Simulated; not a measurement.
## TaN: single-point calculation (part 2 of 2)

Continued. System: TaN (P-62m, 6 atoms in the cell). Method: DFT, PBE, paw_fr, spin-orbit coupling; cutoff 420 eV, 6×6×8 k-mesh, Gaussian smearing of 0.05 eV. The structure derives from an entry of the Crystallography Open Database.

Geometry of the input (Å; fractional positions):
```
5.2016  -0.0000  0.0000
-2.6008  4.5047  0.0000
0.0000  0.0000  2.9048
Ta 0.3333  0.6667  0.5000
Ta 0.6667  0.3333  0.5000
Ta 0.0000  0.0000  0.0000
N  0.3930  0.0000  0.0000
N  0.6070  0.6070  0.0000
N  0.0000  0.3930  0.0000
```

## Output, continued
```
--- Forces (eV/Å), atoms counted from 1 ---
  atom   1  Ta    -0.00000000    -0.00000000     0.00000000
  atom   2  Ta     0.00000000     0.00000000    -0.00000000
  atom   3  Ta    -0.00000000     0.00000000    -0.00000000
  atom   4  N     -0.02129153     0.00000000     0.00000000
  atom   5  N      0.01064576     0.01843900     0.00000000
  atom   6  N      0.01064576    -0.01843900     0.00000000
  max |Σ_I F_I| component: 1.54e-16 eV/Å
--- Stress (GPa, compression-positive) ---
        4.504613      -0.000000      -0.000000
       -0.000000       4.504613      -0.000000
       -0.000000      -0.000000       4.598051
  P = ⅓ Tr σ = 4.5358 GPa (45.358 kbar)
--- Band table (eV; the first three rows and the last of 50) ---
  k-point 0: bands = ["-49.4966", "-49.4966", "-49.4517", "-49.4517", "-48.8483", "-48.8483", "-22.4382", "-22.4382", "-22.3007", "-22.3007", "-21.7470", "-21.7470", "-14.1341", "-14.1341", "-13.7174", "-13.7174", "-13.5933", "-13.5933", "-13.5201", "-13.5201", "-13.2303", "-13.2303", "-12.7853", "-12.7853", "1.3859", "1.3859", "3.8695", "3.8695", "4.2966", "4.2966", "10.3543", "10.3543", "12.8970", "12.8970", "13.2532", "13.2532", "13.3490", "13.3490", "13.9601", "13.9601", "14.0339", "14.0339", "14.6634", "14.6634", "14.7427", "14.7427", "15.4731", "15.4731", "16.4089", "16.4089", "17.7871", "17.7871", "18.6332", "18.6332", "18.9846", "18.9846", "20.2523", "20.2523", "20.5139", "20.5139", "21.4338", "21.4338", "21.5464", "21.5464", "21.9138", "21.9138"]
  k-point 1: bands = ["-49.4898", "-49.4898", "-49.4451", "-49.4451", "-48.8424", "-48.8424", "-22.4525", "-22.4525", "-22.3191", "-22.3191", "-21.7627", "-21.7627", "-14.1043", "-14.1043", "-13.6869", "-13.6869", "-13.6846", "-13.6846", "-13.6256", "-13.6256", "-13.2298", "-13.2298", "-12.8707", "-12.8707", "1.6798", "1.6798", "3.8100", "3.8100", "4.1879", "4.1920", "10.8636", "10.8636", "12.6440", "12.6440", "13.0257", "13.0996", "13.4927", "13.4927", "13.8081", "13.8081", "13.9021", "13.9729", "14.5770", "14.5770", "14.5942", "14.6917", "14.7239", "14.7239", "16.9539", "16.9539", "18.0558", "18.3230", "18.3273", "18.3273", "18.5328", "18.5328", "20.9622", "21.0127", "21.0127", "21.1235", "21.5184", "21.6637", "21.7779", "21.7779", "21.8829", "21.8829"]
  k-point 2: bands = ["-49.4732", "-49.4732", "-49.4292", "-49.4292", "-48.8282", "-48.8282", "-22.4882", "-22.4882", "-22.3651", "-22.3651", "-21.8011", "-21.8011", "-14.0314", "-14.0314", "-13.8952", "-13.8952", "-13.8651", "-13.8651", "-13.6070", "-13.6070", "-13.2345", "-13.2345", "-13.0678", "-13.0678", "2.4287", "2.4287", "3.6607", "3.6607", "3.9190", "3.9245", "12.0974", "12.0974", "12.1484", "12.1484", "12.4186", "12.4996", "12.7589", "12.7589", "13.4202", "13.4202", "13.6206", "13.6818", "14.4397", "14.5323", "14.5335", "14.5335", "14.5856", "14.5856", "17.6267", "17.7372", "17.7372", "17.9080", "18.5427", "18.5427", "20.1145", "20.1145", "20.9629", "21.2357", "21.2357", "21.2995", "21.7320", "21.9219", "22.0411", "22.0411", "22.4969", "22.4969"]
  k-point 49: bands = ["-49.4282", "-49.4282", "-49.4282", "-49.4282", "-48.8079", "-48.8079", "-22.4895", "-22.4895", "-22.4874", "-22.4874", "-21.8579", "-21.8579", "-14.2224", "-14.2224", "-14.1934", "-14.1934", "-13.6972", "-13.6972", "-13.6630", "-13.6630", "-13.2990", "-13.2990", "-13.2517", "-13.2517", "3.1538", "3.1538", "3.7851", "3.7851", "3.8946", "3.8946", "11.4768", "11.4768", "11.6691", "11.6691", "12.3661", "12.3661", "12.4082", "12.4082", "12.8358", "12.8358", "12.9223", "12.9223", "13.1411", "13.1411", "15.5982", "15.5982", "15.7271", "15.7271", "17.0771", "17.0771", "17.3016", "17.3016", "18.0142", "18.0142", "22.1289", "22.1289", "22.1578", "22.1578", "22.2286", "22.2286", "22.4274", "22.4274", "22.5223", "22.5223", "23.3309", "23.3309"]
```

## File rho_z.tsv
```
# z_ang	rho[e/angstrom^3]	m_x[e/angstrom^3]	m_y[e/angstrom^3]	m_z[e/angstrom^3]	m_norm[e/angstrom^3]
# format = dft-planar-average/11
# lattice	5.201560116	-0.000000000	0.000000000
# lattice	-2.600780058	4.504683200	0.000000000
# lattice	0.000000000	0.000000000	2.904779771
# sites	6
# site	73	0.000000000	3.003122133	1.452389886
# site	73	2.600780058	1.501561067	1.452389886
# site	73	0.000000000	0.000000000	0.000000000
# site	7	2.044379657	-0.000000000	0.000000000
# site	7	1.578590230	2.734198482	0.000000000
# site	7	-1.022189828	1.770484718	0.000000000
0.000000	1.105308e0	5.876004e-23	1.330115e-24	-1.890634e-8	2.002328e-7
0.145239	1.066927e0	-1.717506e-21	8.675794e-22	2.539726e-9	1.929972e-7
0.290478	9.519057e-1	-1.874893e-21	1.110246e-21	3.360629e-8	1.656373e-7
0.435717	7.841196e-1	-3.310127e-22	6.644124e-22	3.918422e-8	1.202517e-7
0.580956	6.330161e-1	1.562576e-21	-1.380319e-22	2.845965e-8	8.937509e-8
0.726195	5.667619e-1	2.558431e-21	-8.540895e-22	1.649506e-8	8.760395e-8
0.871434	6.009446e-1	2.415538e-21	-1.169363e-21	3.093307e-9	9.505306e-8
1.016673	6.980913e-1	1.609150e-21	-9.461006e-22	-1.829888e-8	1.189324e-7
1.161912	7.947944e-1	7.472996e-22	-4.141405e-22	-4.531474e-8	1.605145e-7
1.307151	8.510137e-1	2.013132e-22	-4.652061e-23	-6.731525e-8	1.965635e-7
1.452390	8.671968e-1	-7.292853e-24	1.342908e-24	-7.557293e-8	2.095738e-7
1.597629	8.510137e-1	-2.490305e-22	4.254619e-23	-6.731525e-8	1.965635e-7
1.742868	7.947944e-1	-8.284661e-22	4.124836e-22	-4.531474e-8	1.605145e-7
1.888107	6.980913e-1	-1.683407e-21	9.454904e-22	-1.829888e-8	1.189324e-7
2.033346	6.009446e-1	-2.428818e-21	1.167969e-21	3.093307e-9	9.505306e-8
2.178585	5.667619e-1	-2.524160e-21	8.649552e-22	1.649506e-8	8.760395e-8
2.323824	6.330161e-1	-1.531797e-21	1.303780e-22	2.845965e-8	8.937509e-8
2.469063	7.841196e-1	3.348805e-22	-6.589259e-22	3.918422e-8	1.202517e-7
2.614302	9.519057e-1	1.895651e-21	-1.112102e-21	3.360629e-8	1.656373e-7
2.759541	1.066927e0	1.798025e-21	-8.682799e-22	2.539726e-9	1.929972e-7
```

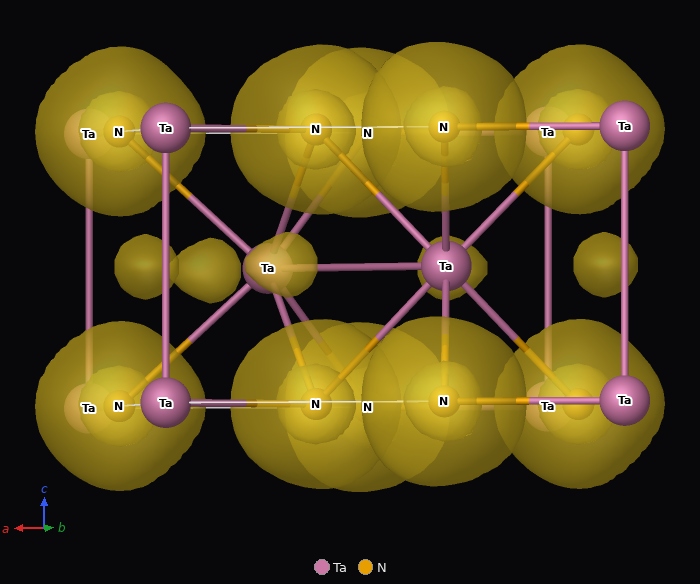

*Isosurface of the electron localisation function at 0.65 (yellow), seen at an oblique angle. Only the valence region is drawn (cores and ρ < 0.01 e/Å³ removed). Sticks mark near contacts. The outline is the cell set on symmetry axes.*

Profiles from the grid: Ta–N (2.04 Å): the ELF is about 0.30 at the midpoint. Ta–Ta (2.90 Å): the ELF is about 0.25 at the midpoint. The plotted fields are those of the smooth pseudo-waves, so they aren't physical inside the PAW spheres.

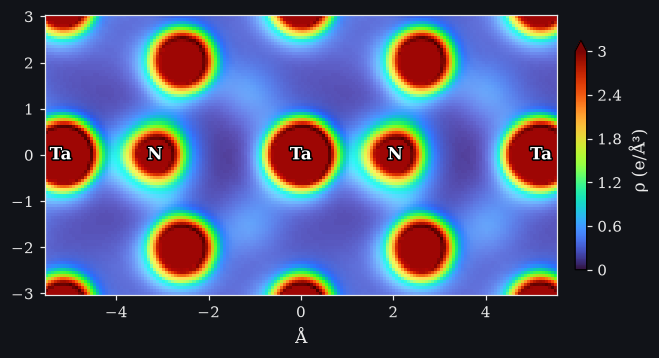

*Valence electron density on the (011) plane of the conventional cell.*

Atoms in the plane: Ta and N. Ta–N (2.04 Å): ρ is about 0.86 e/Å³ halfway. Away from the nuclei the density in this plane falls to 0.11 e/Å³ at its lowest.

## Key numbers

```json
{"quantity": "outcome", "value": "converged"}
{"quantity": "space group (tolerance 0.01 Å)", "value": "P-62m (189)"}
{"quantity": "electrons treated", "value": "54"}
{"quantity": "free energy", "value": "−31023.3944 eV"}
{"quantity": "Fermi energy", "value": "19.885 eV"}
{"quantity": "net moment of the cell", "value": "0.00 μB"}
{"quantity": "integrated absolute moment", "value": "0.00 μB"}
{"quantity": "pressure", "value": "4.54 GPa"}
{"quantity": "largest force (length of the vector)", "value": "0.021 eV/Å"}
{"quantity": "hardware", "value": "4 threads of Arm Neoverse V2, 24 GiB of memory available, shared host"}
{"quantity": "wall time", "value": "45 s (CPU time 3 min)"}
{"quantity": "peak memory", "value": "0.91 GiB"}
```

## Remarks

Settings noted for this run: hamiltonian.pseudopotentials = {"kind": "paw_fr"}, magnetization = {"noncollinear": true, "spin_orbit": true}. Warnings of the run: starting moments were lost or changed; the SCF threshold is looser than advised for the printed stress.
